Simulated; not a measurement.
# Geometry relaxation, with input and output: K8Nb8O23 (part 3 of 3)

The same run, continued: K8Nb8O23 (defect cell, 39 atoms in the cell); DFT PBE, scalar-relativistic, plane waves, PAW, no spin polarisation; cutoff 420 eV, 2×2×2 k-mesh, Gaussian smearing of 0.01 eV. The structure derives from a Materials Project entry. It belongs to a series of runs on one base structure; here: O vacancy (site a), charge +0, atoms relaxed at the host's cell.

## Output, continued
```
  k-point 2: bands = ["-46.9886", "-46.9877", "-46.8911", "-46.8911", "-46.8903", "-46.8903", "-46.8461", "-46.7790", "-23.3277", "-23.2588", "-23.1676", "-23.1566", "-23.1558", "-23.1471", "-23.1471", "-23.1058", "-23.1058", "-23.0875", "-23.0875", "-23.0618", "-23.0618", "-23.0531", "-23.0514", "-23.0275", "-23.0025", "-23.0025", "-22.9922", "-22.9922", "-22.9886", "-22.9875", "-22.9129", "-22.9129", "-19.8583", "-19.8541", "-19.8541", "-19.8533", "-19.8360", "-19.8313", "-19.8313", "-19.8202",
      "-9.6801", "-9.3524", "-9.0931", "-9.0821", "-9.0476", "-8.9312", "-8.9312", "-8.9136", "-8.7989", "-8.6326", "-8.5657", "-8.5450", "-8.5450", "-8.5022", "-8.5022", "-8.4837", "-8.3093", "-8.1842", "-8.1139", "-8.1076", "-8.1076", "-8.0129", "-8.0129", "-3.6189", "-3.6189", "-3.5366", "-3.4839", "-3.4479", "-3.4479", "-3.4060", "-3.3943", "-3.3823", "-3.3820", "-3.3820", "-3.3800", "-3.3784", "-3.3654", "-3.3654", "-3.3624", "-3.3433",
      "-3.3313", "-3.3313", "-3.3253", "-3.2957", "-3.2957", "-3.2895", "-3.2515", "2.5976", "2.6852", "2.7826", "2.9056", "3.1308", "3.1842", "3.3342", "3.4260", "3.4260", "3.4956", "3.8221", "3.9291", "3.9291", "3.9422", "3.9904", "4.0782", "4.0782", "4.1569", "4.2108", "4.2661", "4.2661", "4.5484", "4.6925", "4.6925", "4.7319", "4.8171", "4.8171", "4.9642", "4.9642", "4.9946", "5.1301", "5.1301", "5.1426",
      "5.1488", "5.1943", "5.2875", "5.2875", "5.3440", "5.4488", "5.5134", "5.7485", "5.7485", "5.8665", "6.0549", "6.0549", "6.1664", "6.1871", "6.2083", "6.2925", "6.2969", "6.2969", "6.3377", "6.3377", "6.4864", "6.5403", "6.5650", "6.5908", "6.5908", "6.9017", "6.9017", "6.9855", "6.9855", "7.0920", "7.0920", "7.1451", "7.1567", "7.4733", "7.4733", "7.8008", "9.6205", "10.1581", "10.7401", "10.8351",
      "10.8351", "10.8889", "11.0559", "11.0608", "11.0608", "11.1588", "11.3372", "11.3372", "11.5293", "11.5670", "11.5670", "11.6924", "11.9391", "11.9391", "11.9854", "12.0772", "12.7481", "12.7481", "12.8288", "12.8288", "13.1169", "13.4085", "13.5721", "13.5721", "13.6168", "13.8890", "14.5674", "14.6780", "15.2161", "15.5283", "15.5283", "15.6806", "15.7168", "15.9602", "16.0176", "16.0176"]
  k-point 3: bands = ["-46.9881", "-46.9881", "-46.8907", "-46.8907", "-46.8907", "-46.8907", "-46.8461", "-46.7790", "-23.2934", "-23.2934", "-23.1638", "-23.1324", "-23.1323", "-23.1317", "-23.1316", "-23.1225", "-23.1223", "-23.1222", "-23.1222", "-23.0559", "-23.0552", "-23.0297", "-23.0239", "-23.0236", "-23.0223", "-23.0221", "-23.0219", "-23.0216", "-22.9511", "-22.9511", "-22.9248", "-22.9246", "-19.8613", "-19.8566", "-19.8525", "-19.8489", "-19.8360", "-19.8309", "-19.8286", "-19.8238",
      "-9.6841", "-9.1690", "-9.1598", "-9.0177", "-9.0094", "-9.0089", "-8.9974", "-8.8122", "-8.8091", "-8.6161", "-8.6160", "-8.4742", "-8.4724", "-8.4686", "-8.4680", "-8.2654", "-8.2620", "-8.2529", "-8.2488", "-8.1956", "-8.1939", "-8.1716", "-8.1678", "-3.5396", "-3.5147", "-3.4982", "-3.4974", "-3.4605", "-3.4355", "-3.4273", "-3.4132", "-3.4111", "-3.4015", "-3.3955", "-3.3863", "-3.3831", "-3.3795", "-3.3733", "-3.3718", "-3.3657",
      "-3.3528", "-3.3341", "-3.3219", "-3.2980", "-3.2945", "-3.2890", "-3.2826", "2.8165", "2.9811", "2.9944", "3.1393", "3.1406", "3.1817", "3.2163", "3.3741", "3.4378", "3.7472", "3.7586", "3.8463", "3.8702", "4.1662", "4.1943", "4.2467", "4.2712", "4.3072", "4.3584", "4.4467", "4.4756", "4.5166", "4.5820", "4.6163", "4.6713", "4.7289", "4.7595", "4.7739", "4.8108", "4.8225", "4.8665", "4.9151", "4.9178",
      "4.9314", "4.9504", "5.1268", "5.2274", "5.3285", "5.4262", "5.6787", "5.7193", "5.7555", "5.7951", "5.8250", "5.9656", "6.0451", "6.1561", "6.2057", "6.2983", "6.4968", "6.5000", "6.5819", "6.5862", "6.6006", "6.6159", "6.6392", "6.6522", "6.6722", "6.7168", "6.7851", "6.8150", "6.8804", "6.8914", "6.9397", "6.9565", "6.9926", "7.0003", "7.5582", "7.5636", "10.3047", "10.3138", "10.4685", "10.4924",
      "10.7288", "11.1798", "11.1847", "11.2060", "11.2143", "11.2374", "11.4882", "11.6026", "11.7578", "11.7685", "11.8607", "11.8722", "11.8966", "12.1055", "12.1089", "12.1376", "12.1495", "12.2757", "12.3748", "12.4464", "12.6437", "12.6646", "14.2742", "14.3740", "14.7157", "14.8044", "14.8119", "14.8446", "14.9487", "15.0599", "15.2427", "15.3533", "15.6429", "15.7060", "15.7330", "15.9001"]
--- Relaxed structure (10 steps of the walk, 8 accepted, 0 SCFs on fresh bases) ---
  F+E_penalty+E_count = -61810.59150701 eV   max|allowed force component| = 2.308e-2 eV/Å
  atoms:
    - { symbol: K, position: [0.5020570819608713, 0.248025041748564, 0.248025041748564] }
    - { symbol: K, position: [1.0046680119526468, 0.2453125371205818, 0.2453125371205818] }
    - { symbol: K, position: [0.25008212370943544, 0.248025041748564, 0.7519749582514359] }
    - { symbol: K, position: [0.7499805490732284, 0.2453125371205818, 0.7546874628794183] }
    - { symbol: K, position: [0.25008212370943533, 0.7519749582514359, 0.248025041748564] }
    - { symbol: K, position: [0.7499805490732284, 0.7546874628794183, 0.2453125371205818] }
    - { symbol: K, position: [0.4952930861938102, 0.7546874628794183, 0.7546874628794183] }
    - { symbol: K, position: [0.9981071654579992, 0.7519749582514359, 0.7519749582514359] }
    - { symbol: Nb, position: [0.7396980378846132, -0.0001386577848673262, 0.5] }
    - { symbol: Nb, position: [0.23955938009974598, 0.00013865778486732623, 0.5] }
    - { symbol: Nb, position: [0.490117920253646, -2.147793564908815e-19, -8.737377387230321e-20] }
    - { symbol: Nb, position: [0.9901179202536462, -2.147793564908813e-19, -8.737377387230373e-20] }
    - { symbol: Nb, position: [0.5282851042824508, 0.5, 0.5] }
    - { symbol: Nb, position: [0.9868254721685237, 0.5, 0.5] }
    - { symbol: Nb, position: [0.7396980378846132, 0.5, -0.0001386577848673261] }
    - { symbol: Nb, position: [0.23955938009974598, 0.5, 0.00013865778486732623] }
    - { symbol: O, position: [0.13625697205308163, 0.25376886979656055, 0.5] }
    - { symbol: O, position: [0.6204090419733724, 0.25417527449035804, 0.5] }
    - { symbol: O, position: [0.8896017379867858, 0.250436490868622, 0.00011574961660878881] }
    - { symbol: O, position: [0.3897174876033942, 0.250436490868622, -0.00011574961660878854] }
    - { symbol: O, position: [0.8900258418496423, 0.7462311302034395, 0.5] }
    - { symbol: O, position: [0.3745843164637307, 0.7458247255096419, 0.5] }
    - { symbol: O, position: [0.14015397847201622, 0.7495635091313779, -0.00011574961660878854] }
    - { symbol: O, position: [0.6400382288554076, 0.7495635091313779, 0.0001157496166087887] }
    - { symbol: O, position: [0.3897174876033942, -0.00011574961660878865, 0.250436490868622] }
    - { symbol: O, position: [0.8896017379867858, 0.00011574961660878887, 0.250436490868622] }
    - { symbol: O, position: [0.14015397847201622, -0.00011574961660878887, 0.7495635091313779] }
    - { symbol: O, position: [0.6400382288554076, 0.00011574961660878865, 0.7495635091313779] }
    - { symbol: O, position: [0.13625697205308163, 0.5, 0.25376886979656055] }
    - { symbol: O, position: [0.6204090419733724, 0.5, 0.25417527449035804] }
    - { symbol: O, position: [0.37458431646373047, 0.5, 0.7458247255096419] }
    - { symbol: O, position: [0.8900258418496425, 0.5, 0.7462311302034395] }
    - { symbol: O, position: [0.7569992704117265, 0.5, 0.5] }
    - { symbol: O, position: [0.015290300509586463, 0.5, 0.006343274207483649] }
    - { symbol: O, position: [0.5216335747170701, 0.5, -0.006343274207483649] }
    - { symbol: O, position: [0.015290300509586463, 0.006343274207483649, 0.5] }
    - { symbol: O, position: [0.5216335747170701, -0.006343274207483649, 0.5] }
    - { symbol: O, position: [0.27183251153122767, -2.1477935649088124e-19, -8.73737738723031e-20] }
    - { symbol: O, position: [0.7718325115312276, -2.1477935649088136e-19, -8.737377387230381e-20] }
```

## Trajectory as extended XYZ (Å, eV, eV/Å), 2 of the 10 frames kept, from step=1 to step=10
```
39
Lattice="0.0000 0.0000 -8.4412 7.9862 0.0000 -4.2206 0.0000 -7.9862 -4.2206" Properties=species:S:1:pos:R:3:forces:R:3 step=1 energy=-61809.71158
K     1.9965   -1.9965   -6.3034   -0.1335   0.1335   0.0557
K     1.9965   -1.9965  -10.5240   -0.0372   0.0372  -0.0274
K     1.9965   -5.9896   -6.3034   -0.1335  -0.1335   0.0557
K     1.9965   -5.9896  -10.5240   -0.0372  -0.0372  -0.0274
K     5.9896   -1.9965   -6.3034    0.1335   0.1335   0.0557
K     5.9896   -1.9965  -10.5240    0.0372   0.0372  -0.0274
K     5.9896   -5.9896  -10.5240    0.0372  -0.0372  -0.0274
K     5.9896   -5.9896  -14.7446    0.1335  -0.1335   0.0557
Nb    0.0000   -3.9931   -8.3386   -0.4834   0.0000  -0.0223
Nb    0.0000   -3.9931   -4.1181    0.4834   0.0000  -0.0223
Nb    0.0000    0.0000   -4.1181    0.0000   0.0000  -0.0527
Nb    0.0000    0.0000   -8.3386    0.0000   0.0000  -0.0527
Nb    3.9931   -3.9931   -8.3386    0.0000   0.0000  -1.7367
Nb    3.9931   -3.9931  -12.5592    0.0000   0.0000   0.8050
Nb    3.9931    0.0000   -8.3386    0.0000   0.4834  -0.0223
Nb    3.9931    0.0000   -4.1181    0.0000  -0.4834  -0.0223
O     1.9965   -3.9931   -4.3362    0.1908   0.0000  -0.2413
O     1.9965   -3.9931   -8.5568    1.1908   0.0000   0.5057
O     1.9965    0.0000   -8.5568    0.1269  -0.0202  -0.0032
O     1.9965    0.0000   -4.3362    0.1269   0.0202  -0.0032
O     5.9896   -3.9931  -12.7774   -0.1908   0.0000  -0.2413
O     5.9896   -3.9931   -8.5568   -1.1908   0.0000   0.5057
O     5.9896    0.0000   -4.3362   -0.1269   0.0202  -0.0032
O     5.9896    0.0000   -8.5568   -0.1269  -0.0202  -0.0032
O     0.0000   -1.9965   -4.3362   -0.0202  -0.1269  -0.0032
O     0.0000   -1.9965   -8.5568    0.0202  -0.1269  -0.0032
O     0.0000   -5.9896   -4.3362   -0.0202   0.1269  -0.0032
O     0.0000   -5.9896   -8.5568    0.0202   0.1269  -0.0032
O     3.9931   -1.9965   -4.3362    0.0000  -0.1908  -0.2413
O     3.9931   -1.9965   -8.5568    0.0000  -1.1908   0.5057
O     3.9931   -5.9896   -8.5568    0.0000   1.1908   0.5057
O     3.9931   -5.9896  -12.7774    0.0000   0.1908  -0.2413
O     3.9931   -3.9931  -10.7253    0.0000   0.0000  -0.4249
O     3.9931    0.0000   -2.2842    0.0000   0.0080   0.0697
O     3.9931    0.0000   -6.5047    0.0000  -0.0080   0.0697
O     0.0000   -3.9931   -2.2842   -0.0080   0.0000   0.0697
O     0.0000   -3.9931   -6.5047    0.0080   0.0000   0.0697
O     0.0000    0.0000   -2.2842    0.0000   0.0000   0.0636
O     0.0000    0.0000   -6.5047    0.0000   0.0000   0.0636
39
Lattice="0.0000 0.0000 -8.4412 7.9862 0.0000 -4.2206 0.0000 -7.9862 -4.2206" Properties=species:S:1:pos:R:3:forces:R:3 step=10 energy=-61810.59151
K     1.9808   -1.9808   -6.3316    0.0007  -0.0007  -0.0031
K     1.9591   -1.9591  -10.5513    0.0021  -0.0021   0.0022
K     1.9808   -6.0054   -6.3316    0.0007   0.0007  -0.0031
K     1.9591   -6.0271  -10.5513    0.0021   0.0021   0.0022
K     6.0054   -1.9808   -6.3316   -0.0007  -0.0007  -0.0031
K     6.0271   -1.9591  -10.5513   -0.0021  -0.0021   0.0022
K     6.0271   -6.0271  -10.5513   -0.0021   0.0021   0.0022
K     6.0054   -6.0054  -14.7727   -0.0007   0.0007  -0.0031
Nb   -0.0011   -3.9931   -8.3536    0.0231   0.0000   0.0008
Nb    0.0011   -3.9931   -4.1330   -0.0231   0.0000   0.0008
Nb    0.0000    0.0000   -4.1372    0.0000   0.0000   0.0038
Nb    0.0000    0.0000   -8.3578    0.0000   0.0000   0.0038
Nb    3.9931   -3.9931   -8.6799    0.0000   0.0000  -0.0050
Nb    3.9931   -3.9931  -12.5505    0.0000   0.0000   0.0092
Nb    3.9931    0.0011   -8.3536    0.0000  -0.0231   0.0008
Nb    3.9931   -0.0011   -4.1330    0.0000   0.0231   0.0008
O     2.0266   -3.9931   -4.3315    0.0200   0.0000  -0.0016
O     2.0299   -3.9931   -8.4200    0.0007   0.0000   0.0010
O     2.0000   -0.0009   -8.5668   -0.0154   0.0032   0.0001
O     2.0000    0.0009   -4.3462   -0.0154  -0.0032   0.0001
O     5.9595   -3.9931  -12.7727   -0.0200   0.0000  -0.0016
O     5.9563   -3.9931   -8.4200   -0.0007   0.0000   0.0010
O     5.9861    0.0009   -4.3462    0.0154  -0.0032   0.0001
O     5.9861   -0.0009   -8.5668    0.0154   0.0032   0.0001
O    -0.0009   -2.0000   -4.3462    0.0032   0.0154   0.0001
O     0.0009   -2.0000   -8.5668   -0.0032   0.0154   0.0001
O    -0.0009   -5.9861   -4.3462    0.0032  -0.0154   0.0001
O     0.0009   -5.9861   -8.5668   -0.0032  -0.0154   0.0001
O     3.9931   -2.0266   -4.3315    0.0000  -0.0200  -0.0016
O     3.9931   -2.0299   -8.4200    0.0000  -0.0007   0.0010
O     3.9931   -5.9563   -8.4200    0.0000   0.0007   0.0010
O     3.9931   -5.9595  -12.7727    0.0000   0.0200  -0.0016
O     3.9931   -3.9931  -10.6105    0.0000   0.0000  -0.0122
O     3.9931   -0.0507   -2.2661    0.0000  -0.0033   0.0049
O     3.9931    0.0507   -6.4867    0.0000   0.0033   0.0049
O     0.0507   -3.9931   -2.2661    0.0033   0.0000   0.0049
O    -0.0507   -3.9931   -6.4867   -0.0033   0.0000   0.0049
O     0.0000    0.0000   -2.2946    0.0000   0.0000  -0.0087
O     0.0000    0.0000   -6.5152    0.0000   0.0000  -0.0087
```

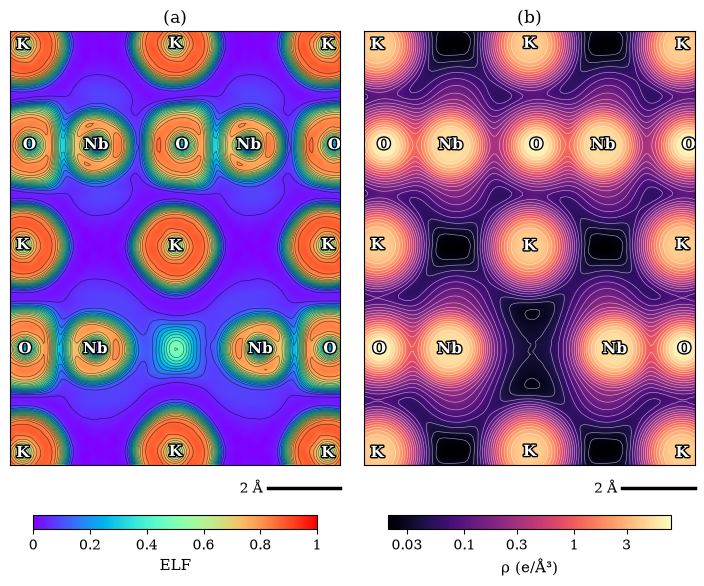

*(a) electron localisation function; (b) valence charge density (pseudo) on the (011̄) plane of the calculation cell.*

The section cuts through K, Nb and O sites. Nb–O (1.84 Å): the density is about 1.3 e/Å³ at the midpoint; the ELF peaks at about 0.80 in the valence shell of O, 0.5 Å from its nucleus, and drops to about 0.30 between the two atoms. K–O (2.78 Å): ρ is about 0.11 e/Å³ halfway; the ELF is about 0.05 at the midpoint; a polar contact without a shared pair, in a metal. Nb–O (1.93 Å): the density is about 1 e/Å³ at the midpoint; the ELF peaks at about 0.80 in the valence shell of O, 0.6 Å from its nucleus, and drops to about 0.25 between the two atoms (a polar contact without a shared pair, in a metal). K–O (2.88 Å): ρ is about 0.09 e/Å³ halfway; the ELF is about 0.05 at the midpoint; no shared pair; the contact is polar. Away from the nuclei the density in this plane falls to 0.02 e/Å³ at its lowest. The strong features right at K and Nb lie inside the PAW spheres (semicore, d or f shells) and say nothing about bonding. The plotted fields are those of the smooth pseudo-waves, so they aren't physical inside the PAW spheres.

## Summary

| quantity | value |
| --- | --- |
| outcome | converged |
| electrons treated | 314 |
| free energy | −61810.5915 eV |
| Fermi energy | 10.117 eV |
| gap on the k-point mesh | none (metallic) |
| final volume | 538.37 Å³ |
| largest force (length of the vector) at the end | 0.023 eV/Å |
| wall time | 88 s (CPU time 5.3 min) |
| peak memory | 2.1 GiB |

Hardware used: 4 threads of Intel Xeon 6975P-C (Granite Rapids). The machine was shared with other jobs. The program was a development build.
